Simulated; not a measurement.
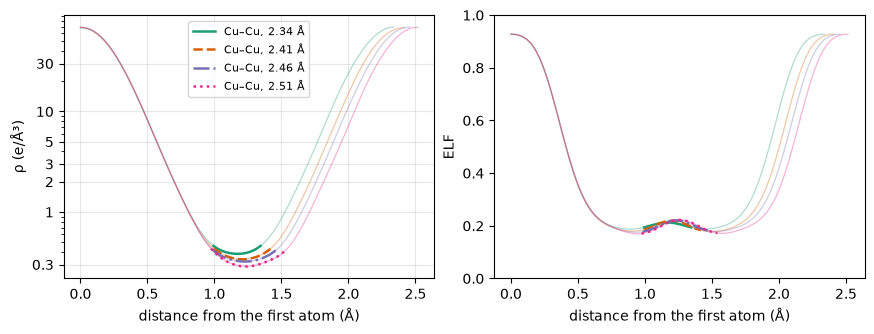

The picture shows: Cu (interface cell). Valence charge density (pseudo) and electron localisation function along straight lines between neighbouring atoms. Thin, pale parts lie inside the atomic spheres.

Computed without spin polarisation.

Method: DFT PBE, scalar-relativistic, plane waves, PAW.

The density is the valence pseudo-density of a PAW calculation; it isn't the true density close to the nuclei.

```
Cu
1.0
     3.62975    0.00000    0.00000
     0.00000    5.73914    0.00000
     0.00000    0.00000   12.06542
Cu
20
Direct
  0.00000 0.60731 0.07080
  0.00000 0.41088 0.37631
  0.50000 0.29262 0.05468
  0.50000 0.88912 0.11096
  0.50000 0.10207 0.30881
  0.50000 0.69269 0.41646
  0.50000 0.50635 0.22780
  0.00000 0.19793 0.17846
  0.00000 0.79365 0.25946
  0.00000 0.00738 0.43258
  0.50000 0.60731 0.91646
  0.50000 0.41088 0.61096
  0.00000 0.29262 0.93258
  0.00000 0.88912 0.87631
  0.00000 0.10207 0.67846
  0.00000 0.69269 0.57080
  0.00000 0.50635 0.75946
  0.50000 0.19793 0.80881
  0.50000 0.79365 0.72780
  0.50000 0.00738 0.55468
```

What can be read from the curves?

Answer. Cu–Cu (2.34 Å): ρ is about 0.38 e/Å³ halfway; the ELF is about 0.20 at the midpoint; no localised pair shows between them.
Cu–Cu (2.41 Å): the density is about 0.34 e/Å³ at the midpoint; the ELF is about 0.20 at the midpoint (no localised pair shows between them).
Cu–Cu (2.46 Å): the density is about 0.32 e/Å³ at the midpoint; the ELF is about 0.20 at the midpoint: no shared electron pair shows on this line.
Cu–Cu (2.51 Å): ρ is about 0.29 e/Å³ halfway; the ELF is about 0.20 at the midpoint: no localised pair shows between them.

Run time: the PBE cell relaxation behind this (20 atoms in its input) took 11 min (wall time) on 4 threads of Intel Xeon at 2.5 GHz (Skylake/Cascade Lake), with a peak memory of 2.7 GiB. Command: `dft run input.yaml --threads 4 --pin off --max-ram 11264MiB --backend cpu --events-out ev --progress --plain --runs-dir out`. The host was shared with other jobs. The program was a development build.
